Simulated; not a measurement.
Take the following structure.

```cif
data_structure
_symmetry_space_group_name_H-M 'P 6/m m m'
_symmetry_Int_Tables_number 191
_cell_length_a 5.1850
_cell_length_b 5.1850
_cell_length_c 2.9080
_cell_angle_alpha 90.000
_cell_angle_beta 90.000
_cell_angle_gamma 120.000
_cell_volume 67.71
loop_
_atom_site_label
_atom_site_type_symbol
_atom_site_symmetry_multiplicity
_atom_site_Wyckoff_symbol
_atom_site_fract_x
_atom_site_fract_y
_atom_site_fract_z
_atom_site_occupancy
Ta1 Ta 1 a 0.00000 0.00000 0.00000 1
Ta2 Ta 2 d 0.33333 0.66667 0.50000 1
N1 N 3 f 0.50000 0.00000 0.00000 1
```

Question: Describe what this structure looks like.

Answer: The formula is TaN. It belongs to space group P6/mmm (No. 191) and has a primitive hexagonal lattice. The cell comprises 3 formula units: 3 Ta, 3 N. The coordination, counted out to bonding distance, is Ta 8 to 11 (mean 10.0) and N 6. Some metal-metal contacts may not be counted.

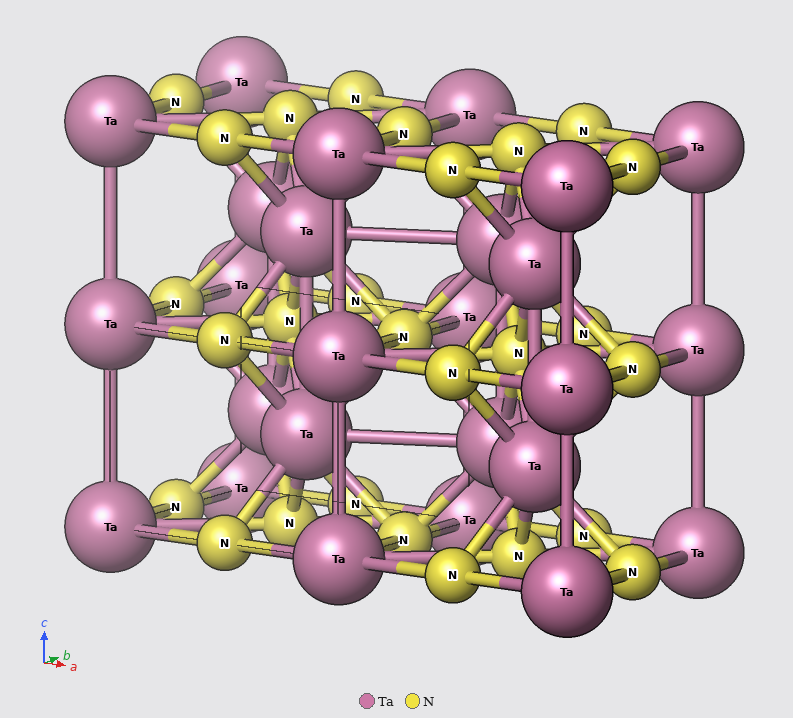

Crystal structure, ball-and-stick style, seen slightly off an axis. The conventional unit cell (solid box) is repeated to 2×1×2 cells.

Provenance: a structure as deposited in the Crystallography Open Database. Earlier steps of the study may have refined or changed the cell and positions. It was run through an electronic-structure code as a DFT input.

At this level of theory the cell isn't at rest (compressed, at 10 GPa), so its distances can differ from those at equilibrium, the more so the softer the solid.

Time and hardware: the run behind this (6 atoms in its input) took 39 s (wall time) on 2 threads of Arm Neoverse V2, with a peak memory of 0.42 GiB. Launch command: `dft run input.yaml --threads 2 --pin off --max-ram 6144MiB --backend cpu --events-out ev --progress --plain --runs-dir out`. The host was shared with other jobs. The program was a development build.
